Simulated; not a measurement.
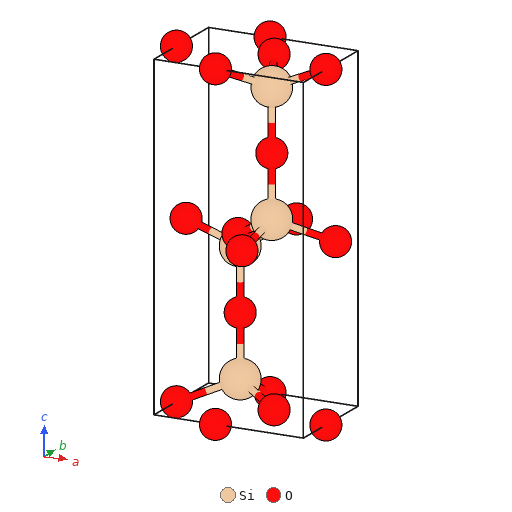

System: SiO₂, space group P6_322 (No. 182). The picture shows the conventional cell.

Input file:
```
crystal:
  lattice:
    - [5.0120154432, 0.0, 0.0]
    - [-2.5060077216, 4.340532698, 0.0]
    - [0.0, 0.0, 8.5396826467]
  atoms:
    - { symbol: Si, position: [0.6666666667, 0.3333333333, 0.9370347137] }
    - { symbol: Si, position: [0.6666666667, 0.3333333333, 0.5629652863] }
    - { symbol: Si, position: [0.3333333333, 0.6666666667, 0.0629652863] }
    - { symbol: Si, position: [0.3333333333, 0.6666666667, 0.4370347137] }
    - { symbol: O, position: [0.0, 0.4114579378, 0.0] }
    - { symbol: O, position: [0.4114579378, 0.4114579378, 0.5] }
    - { symbol: O, position: [0.5885420622, 0.0, 0.5] }
    - { symbol: O, position: [0.5885420622, 0.5885420622, 0.0] }
    - { symbol: O, position: [0.0, 0.5885420622, 0.5] }
    - { symbol: O, position: [0.6666666667, 0.3333333333, 0.75] }
    - { symbol: O, position: [0.3333333333, 0.6666666667, 0.25] }
    - { symbol: O, position: [0.4114579378, 0.0, 0.0] }
basis:
  ecutwfc: 420
kpoints:
  mp_grid: { grid: [6, 6, 4] }
hamiltonian:
  xc: lda
scf:
  occupations: { method: fixed }
output:
  eigenvalues: true
phonons:
  method: dfpt
  dielectric: true
  rigid_motions: translations
```

Command:
```bash
dft run input.yaml --threads 4 --pin off --max-ram 12288MiB --backend cpu --events-out ev --progress --plain --runs-dir out
```

How it was computed, with an electronic-structure code: infrared-active and silent optical phonons at the zone centre of an insulator with atoms at rest in the given cell, intensity summed over the level, zero macroscopic field, imaginary frequencies are negative; PAW. Level: LDA, no spin polarisation.

- wave cutoff: 420 eV
- k mesh: 6×6×4
- occupations: fixed
- pressure: 0 GPa

What does the calculation give for the infrared spectrum of the zone-centre phonons?

Two modes are imaginary, the softest at 20.0i cm⁻¹, so the structure is dynamically unstable. The strongest infrared line is at 1096.8 cm⁻¹, followed by 1107.7 (43 % of it), 440.8 (23 % of it) and 1169.2 (16 % of it).

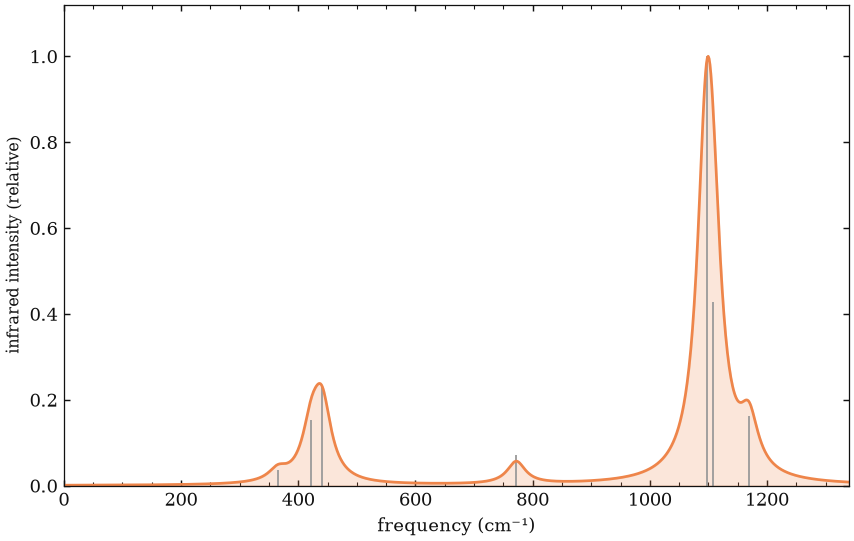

Lines are broadened by Lorentzians of 38 cm⁻¹ full width; the spectrum is scaled to its strongest line. These are zero-field (TO) frequencies; inactive modes don't show. Modes with imaginary frequency are left out of the spectrum.

Run time: the LDA phonon run behind this took 3.8 min on 4 threads of Arm Neoverse V1, with a peak memory of 2.5 GiB. The host was shared, so the time is rough. The program was a development build.
